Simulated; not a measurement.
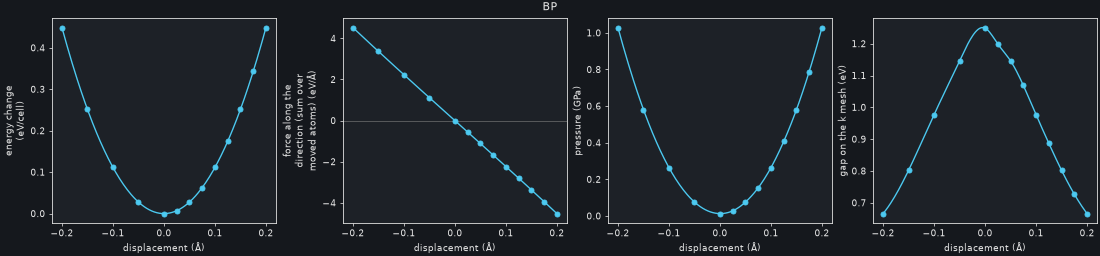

The plot gives the computed energy change, force along the direction (sum over moved atoms), pressure and gap on the k mesh against displacement for BP, space group F-43m (No. 216).

Starting cell:
```yaml
crystal:
  lattice:
    - [4.54830, 0.00000, 0.00000]
    - [0.00000, -4.54830, 0.00000]
    - [0.00000, 0.00000, -4.54830]
  atoms:
    - { symbol: B, position: [0.00000, 0.00000, 0.00000] }
    - { symbol: B, position: [0.50000, 0.50000, 0.00000] }
    - { symbol: B, position: [0.50000, 0.00000, 0.50000] }
    - { symbol: B, position: [0.00000, 0.50000, 0.50000] }
    - { symbol: P, position: [0.75000, 0.75000, 0.75000] }
    - { symbol: P, position: [0.25000, 0.25000, 0.75000] }
    - { symbol: P, position: [0.25000, 0.75000, 0.25000] }
    - { symbol: P, position: [0.75000, 0.25000, 0.25000] }
```

How it was computed, with an electronic-structure code: one atom of a crystal moved along a line, all else fixed, by plane-wave density functional theory with PAW datasets, free energies less that of the undisturbed cell, pressure positive in compression; scalar-relativistic. Level: PBE, no spin polarisation.

```
       setting                                         value
   wave cutoff                                        420 eV
        k mesh                                         6×6×6
   occupations                                      Gaussian
smearing width                                       0.05 eV
       k shift                        (0, 0, 0) (mesh steps)
         start                                       relaxed
    moved atom                                             5
     direction  (-0.7071, 0.7071, 0) (Cartesian unit vector)
```

The points at displacement −0.15, −0.05, 0.1 and 0.2 follow from computed ones by symmetry.

**Does the undistorted structure sit at the bottom of the curve?**

Yes: the energy rises on both sides of the starting structure, which is therefore a minimum along this path.

**What does the force along the direction (sum over moved atoms) do across the range?**

It falls from 4.53 eV/Å at displacement −0.200 Å to −4.53 eV/Å at 0.200 Å, and changes sign near 0.000 Å.

Timing: 9 of the runs behind this (PBE single point; inputs of 8 atoms) took 5.2 to 18 s of wall time each (median 13 s), on one thread of Arm Neoverse V2. Launch command: `dft run input.yaml --threads 1 --pin off --max-ram 2560MiB --backend cpu --events-out ev --progress --plain --runs-dir out`. The hosts were shared, so the times are rough. The program was a development build.
